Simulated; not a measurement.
**From FeNi to MnFe**

System: FeNi (P4/mmm, 2 atoms in the cell).
Method of run 1: DFT PBE, scalar-relativistic, plane waves, PAW, spin-polarised.
System of run 2: MnFe (P4/mmm, 2 atoms in the cell).

On run 1: The structure derives from a Materials Project entry. On run 2: The structure was made by swapping elements on the sites of another compound; it need not be a known phase. It belongs to a series of runs on one base structure; here: Ni -> Mn on all its sites. Text and figures count atoms from 1; the logs count them from 0 in places.

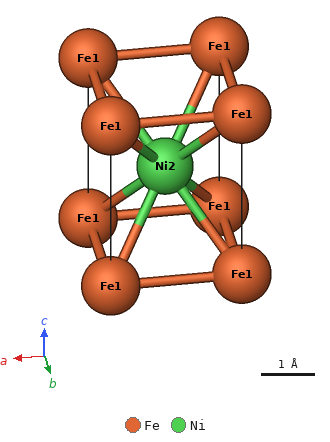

The structure (ball-and-stick view of the cell of the calculation, seen at an oblique angle; atoms are numbered from 1 in the order of the input). Near neighbours in the crystal (not all of them lie inside the picture): Fe has 4 Fe at 2.51 Å and 8 Ni at 2.50 Å; Ni has 8 Fe at 2.50 Å and 4 Ni at 2.51 Å.

## Input file, run 1
```yaml
crystal:
  lattice:
    - [2.5121795, 0.0, 0.0]
    - [0.0, 2.5121795, 0.0]
    - [0.0, 0.0, 3.53075869]
  atoms:
    - { symbol: Fe, position: [0.0, 0.0, 0.0], spin: 4.0 }
    - { symbol: Ni, position: [0.5, 0.5, 0.5], spin: 2.0 }
basis:
  ecutwfc: 420
kpoints:
  mp_grid: { grid: [8, 8, 6] }
hamiltonian:
  xc: pbe
scf:
  occupations: { method: gaussian, width: 0.1 }
  lower_state_search: "off"
output:
  forces: true
  stress: true
  eigenvalues: true
  populations: true
magnetization:
  spin_polarized: true
```

Hardware: 1 thread of an Arm (aarch64) CPU, shared host.

## Output, shortened to warnings, some set-up lines, iterations and results (run 1)
```
Basis set: ecut = 420 eV, 435 PW (Γ), exchange–correlation on 36×36×48 points (8 copies of the dense FFT grid, shifted against one another)
Symmetry: 16 space group operations
k-points: 60 of 384
Initial density: superposition of atomic densities (chi_scale 0.1, normalization cell)
[...]
SCF iter   1: F=—  HF=-10319.922085 eV  |F-HF|=—  |Δ(HF+E_count)|=         —  Δρ=1.32e-1 (↑1.15e-1 ↓1.32e-1)  dr2=1.95e0  dr2_m=2.64e0  M=3.803 μB ∫|m|=3.989 μB  β_m=0.30  …
SCF iter   2: F=—  HF=-10320.111895 eV  |F-HF|=—  |Δ(HF+E_count)|=   1.90e-1  Δρ=9.87e-2 (↑9.87e-2 ↓8.10e-2)  dr2=8.80e-1  dr2_m=1.39e0  M=3.508 μB ∫|m|=3.770 μB  β_m=0.40  …
SCF iter   3: F=—  HF=-10321.174598 eV  |F-HF|=—  |Δ(HF+E_count)|=    1.06e0  Δρ=2.10e-1 (↑7.73e-2 ↓2.10e-1)  dr2=1.28e1  dr2_m=1.86e0  M=3.518 μB ∫|m|=3.720 μB  β_m=0.10  …
SCF iter   4: F=—  HF=-10320.231349 eV  |F-HF|=—  |Δ(HF+E_count)|=   9.43e-1  Δρ=6.43e-2 (↑6.43e-2 ↓5.16e-2)  dr2=7.72e-2  dr2_m=6.68e-1  M=3.463 μB ∫|m|=3.727 μB  β_m=0.22  …
SCF iter   5: F=—  HF=-10320.330294 eV  |F-HF|=—  |Δ(HF+E_count)|=   9.89e-2  Δρ=1.71e-2 (↑8.37e-3 ↓1.71e-2)  dr2=3.85e-2  dr2_m=1.48e-2  M=3.282 μB ∫|m|=3.565 μB  β_m=0.35  …
[... 6 lines ...]
SCF iter  12: F=—  HF=-10320.348024 eV  |F-HF|=—  |Δ(HF+E_count)|=   1.85e-6  Δρ=9.04e-5 (↑2.66e-5 ↓9.04e-5)  dr2=2.62e-6  dr2_m=2.20e-7  M=3.303 μB ∫|m|=3.570 μB  β_m=0.81  …
SCF iter  13: F=—  HF=-10320.348024 eV  |F-HF|=—  |Δ(HF+E_count)|=   1.59e-7  Δρ=1.37e-5 (↑1.21e-5 ↓1.37e-5)  dr2=1.01e-7  dr2_m=2.51e-9  M=3.303 μB ∫|m|=3.570 μB  β_m=0.77  …
SCF iter  14: F=-10320.348024 eV  HF=-10320.348024 eV  |F-HF|=5.23e-8  |Δ(HF+E_count)|=   2.50e-9  Δρ=1.29e-5 (↑4.71e-6 ↓1.29e-5)  dr2=5.30e-8  dr2_m=3.93e-9  M=3.303 μB …
SCF iter  15: F=-10320.348024 eV  HF=-10320.348024 eV  |F-HF|=5.13e-9  |Δ(HF+E_count)|=   3.37e-9  Δρ=4.31e-6 (↑1.65e-6 ↓4.31e-6)  dr2=5.32e-9  dr2_m=5.44e-10  M=3.303 μB …
SCF 1 converged in 15 iterations: F = -10320.348024 eV  dr2 = 5.32e-9
SCF converged after 15 iterations
an eigenvalue changed by more than its tolerance at an iteration that met the thresholds in force, so the SCF went on 1 time: the last check found none over its tolerance
Magnetization: 3.3030 μB (18.6515 up, 15.3485 down)
Absolute magnetization: 3.5709 μB (∫|ρ↑−ρ↓|, with the PAW one-centre terms)
Spin contamination: 0.0737 ħ² per cell (⟨S²⟩ above its minimum at these occupations)
Per-site moments (μB) at R_I (Å): [(2.6657208584814716, 1.0330705829875064), (0.7132203762055787, 1.0330705829875064)]
Free energy (F): -10320.348024 eV
Harris-Foulkes:  -10320.348024 eV  (|F-HF|=5.13e-9)
Internal energy: -10320.343337 eV  (E = F + TS)
E sigma→0 (E₀):  -10320.345681 eV
Entropy (-TS):   -0.004687 eV (-2.343 meV/atom)
Fermi energy:    18.419349 eV
--- Per-component energies (eV) ---
  E_band       = -496.958390
  E_kinetic    = 631.704193
  E_local      = -5535.521797  (includes V_loc(G=0)·N_el)
  E_nonlocal   = 854.215428
  E_hartree    = 2318.525849
  E_xc         = -202.741507
  E_vxc        = -261.220215  (∫ρ·V_xc dr)
  E_paw        = -2995.749140  (= ΣΔE_a)
  E_vpaw       = -823.192758  (= ΣTr[D̂ρ^β])
  E_aug_tail   = 0.001064  (compensation charges beyond the density's cutoff)
  E_ewald      = -5390.777427
  E_smearing   = -0.004687  (= −TS)
  E_closure    = 0.000000  (closes the sum)
  Σ components = -10320.348024   (vs F -10320.348024, Δ=0.00e0)
--- Forces (eV/Å), atoms counted from 1 ---
  atom   1  Fe    -0.00000000     0.00000000     0.00000000
  atom   2  Ni     0.00000000    -0.00000000    -0.00000000
  max |Σ_I F_I| component: 7.83e-29 eV/Å
--- Stress (GPa, compression-positive) ---
        2.971085      -0.000000       0.000000
       -0.000000       2.971085      -0.000000
        0.000000      -0.000000       4.049181
  P = ⅓ Tr σ = 3.3305 GPa (33.305 kbar)
--- Löwdin populations: 2 sites ---
  site symbol       q [e]    m [muB]
     0     Fe     15.7735     2.7169
     1     Ni     17.7708     0.6954
  spilling = 0.013404 (of n_electrons = 34.000000)
```

For run 2 the input was changed thus:
```diff
-    - [2.5121795, 0.0, 0.0]
-    - [0.0, 2.5121795, 0.0]
-    - [0.0, 0.0, 3.53075869]
+    - [2.6121893564, 0.0, 0.0]
+    - [0.0, 2.6121893564, 0.0]
+    - [0.0, 0.0, 3.7198381847]
-    - { symbol: Ni, position: [0.5, 0.5, 0.5], spin: 2.0 }
+    - { symbol: Mn, position: [0.5, 0.5, 0.5], spin: 4.0 }
```

What does this change do to the results?

The total energies belong to different systems, so their difference says nothing on which is more stable or more accurate. The net moment of the cell goes from 3.30 to −0.10 μB. The pressure goes from 3.33 to −18.68 GPa. The volume per atom goes from 11.14 to 12.69 Å³. The SCF takes 39 iterations against 15. The plane waves at Γ go from 435 to 513.

## Output, shortened to warnings, some set-up lines, iterations and results (run 2)
```
WARN: the starting moments were not kept: 1 of 2 ended reversed and 1 kept their direction, counting a site from 0.1 of the cell's largest site moment. The largest reversed, site 1 (counted from 0, in the order of the report's site_moments_mub), started with +4.0 μB and closes at -2.1e0 μB in its sphere. The net magnetisation is 1.0e-1 μB in size, at most 0.1 of the 8 μB that the starting moments …
Basis set: ecut = 420 eV, 513 PW (Γ), exchange–correlation on 36×36×50 points (8 copies of the dense FFT grid, shifted against one another)
Symmetry: 16 space group operations
k-points: 60 of 384
Initial density: superposition of atomic densities (chi_scale 0.1, normalization cell)
[...]
SCF iter   1: F=—  HF=-8378.235842 eV  |F-HF|=—  |Δ(HF+E_count)|=         —  Δρ=7.57e-2 (↑7.57e-2 ↓4.86e-2)  dr2=5.82e-1  dr2_m=7.89e-1  M=6.348 μB ∫|m|=6.380 μB  β_m=0.30  …
SCF iter   2: F=—  HF=-8378.355167 eV  |F-HF|=—  |Δ(HF+E_count)|=   1.19e-1  Δρ=5.75e-2 (↑5.64e-2 ↓5.75e-2)  dr2=2.83e-1  dr2_m=6.90e-1  M=6.115 μB ∫|m|=6.157 μB  β_m=0.59  …
SCF iter   3: F=—  HF=-8379.084817 eV  |F-HF|=—  |Δ(HF+E_count)|=   7.30e-1  Δρ=1.11e-1 (↑7.40e-2 ↓1.11e-1)  dr2=9.86e0  dr2_m=1.47e-1  M=6.147 μB ∫|m|=6.206 μB  β_m=0.18  …
SCF iter   4: F=—  HF=-8378.491853 eV  |F-HF|=—  |Δ(HF+E_count)|=   5.93e-1  Δρ=4.51e-2 (↑4.51e-2 ↓3.17e-2)  dr2=1.36e-1  dr2_m=3.16e-1  M=5.852 μB ∫|m|=5.920 μB  β_m=0.26  …
SCF iter   5: F=—  HF=-8378.581138 eV  |F-HF|=—  |Δ(HF+E_count)|=   8.93e-2  Δρ=1.61e-2 (↑1.61e-2 ↓1.49e-2)  dr2=5.72e-2  dr2_m=3.96e-2  M=5.276 μB ∫|m|=5.404 μB  β_m=0.65  …
[... 30 lines ...]
SCF iter  36: F=—  HF=-8379.027757 eV  |F-HF|=—  |Δ(HF+E_count)|=   5.33e-5  Δρ=1.85e-4 (↑1.85e-4 ↓1.71e-4)  dr2=2.45e-6  dr2_m=6.20e-6  M=-0.101 μB ∫|m|=4.398 μB  …
SCF iter  37: F=—  HF=-8379.027760 eV  |F-HF|=—  |Δ(HF+E_count)|=   3.77e-6  Δρ=2.10e-5 (↑2.10e-5 ↓2.03e-5)  dr2=2.07e-8  dr2_m=8.21e-8  M=-0.102 μB ∫|m|=4.394 μB  …
SCF iter  38: F=-8379.027760 eV  HF=-8379.027760 eV  |F-HF|=9.09e-11  |Δ(HF+E_count)|=   5.93e-8  Δρ=1.91e-6 (↑1.91e-6 ↓1.67e-6)  dr2=1.48e-10  dr2_m=6.64e-10  M=-0.103 μB …
SCF iter  39: F=-8379.027760 eV  HF=-8379.027760 eV  |F-HF|=9.09e-11  |Δ(HF+E_count)|=    0.00e0  Δρ=1.90e-6 (↑1.90e-6 ↓1.67e-6)  dr2=1.48e-10  dr2_m=6.64e-10  M=-0.103 μB …
SCF 1 converged in 39 iterations: F = -8379.027760 eV  dr2 = 1.48e-10
SCF converged after 39 iterations
Magnetization: -0.1026 μB (15.4487 up, 15.5513 down)
Absolute magnetization: 4.3935 μB (∫|ρ↑−ρ↓|, with the PAW one-centre terms)
Spin contamination: 1.7206 ħ² per cell (⟨S²⟩ above its minimum at these occupations)
Per-site moments (μB) at R_I (Å): [(2.102069639403887, 1.077528109515), (-2.1270184720663408, 1.077528109515)]
Free energy (F): -8379.027760 eV
Harris-Foulkes:  -8379.027760 eV  (|F-HF|=9.09e-11)
Internal energy: -8379.017598 eV  (E = F + TS)
E sigma→0 (E₀):  -8379.022679 eV
Entropy (-TS):   -0.010162 eV (-5.081 meV/atom)
Fermi energy:    16.672775 eV
--- Per-component energies (eV) ---
  E_band       = -456.471307
  E_kinetic    = 651.058926
  E_local      = -3939.347071  (includes V_loc(G=0)·N_el)
  E_nonlocal   = 457.959485
  E_hartree    = 1632.138747
  E_xc         = -230.764604
  E_vxc        = -296.222397  (∫ρ·V_xc dr)
  E_paw        = -2664.174931  (= ΣΔE_a)
  E_vpaw       = -594.199310  (= ΣTr[D̂ρ^β])
  E_aug_tail   = 0.000809  (compensation charges beyond the density's cutoff)
  E_ewald      = -4285.888959
  E_smearing   = -0.010162  (= −TS)
  E_closure    = -0.000000  (closes the sum)
  Σ components = -8379.027760   (vs F -8379.027760, Δ=0.00e0)
--- Forces (eV/Å), atoms counted from 1 ---
  atom   1  Fe    -0.00000000     0.00000000     0.00000000
  atom   2  Mn     0.00000000     0.00000000     0.00000000
  max |Σ_I F_I| component: 6.31e-30 eV/Å
--- Stress (GPa, compression-positive) ---
      -20.485685       0.000000       0.000000
        0.000000     -20.485685       0.000000
        0.000000       0.000000     -15.056733
  P = ⅓ Tr σ = -18.6760 GPa (-186.760 kbar)
--- Löwdin populations: 2 sites ---
  site symbol       q [e]    m [muB]
     0     Fe     15.7676     2.1431
     1     Mn     14.7880    -2.2302
  spilling = 0.014335 (of n_electrons = 31.000000)
```

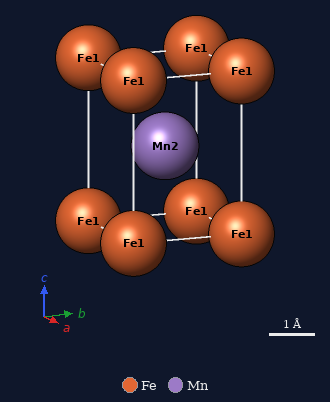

The input structure of run 2 (spheres-only view of the cell of the calculation, seen slightly off an axis; atoms are numbered from 1 in the order of the input).

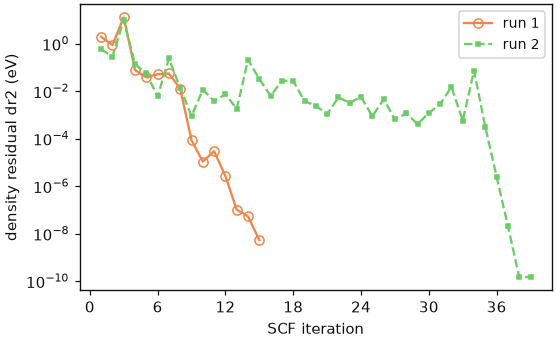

Convergence of the two runs: density residual dr2 against the SCF iteration. Run 1 takes 15 iterations in all, and run 2 takes 39.

## The two runs side by side

| quantity | run 1 | run 2 |
| --- | --- | --- |
| outcome | converged | converged |
| free energy per atom (eV) | −5160.1740 | −4189.5139 |
| energy per atom, smearing taken to zero (eV) | −5160.1728 | −4189.5113 |
| gap on the mesh (eV) | 0.00 | 0.00 |
| net moment of the cell (μB) | 3.30 | −0.10 |
| absolute moment of the cell (μB) | 3.57 | 4.39 |
| pressure (GPa) | 3.33 | −18.68 |
| volume per atom (Å³) | 11.14 | 12.69 |
| largest force (eV/Å) | 0.000 | 0.000 |
| SCF iterations | 15 | 39 |
| irreducible k-points | 60 | 60 |
| plane waves at Γ | 435 | 513 |
| wall time (shared host) | 6.6 s | 48 s |

For run 2: Warnings: starting moments were lost or changed. The cell is under a tension of 18.7 GPa at this level, so it is not at its volume of zero pressure.
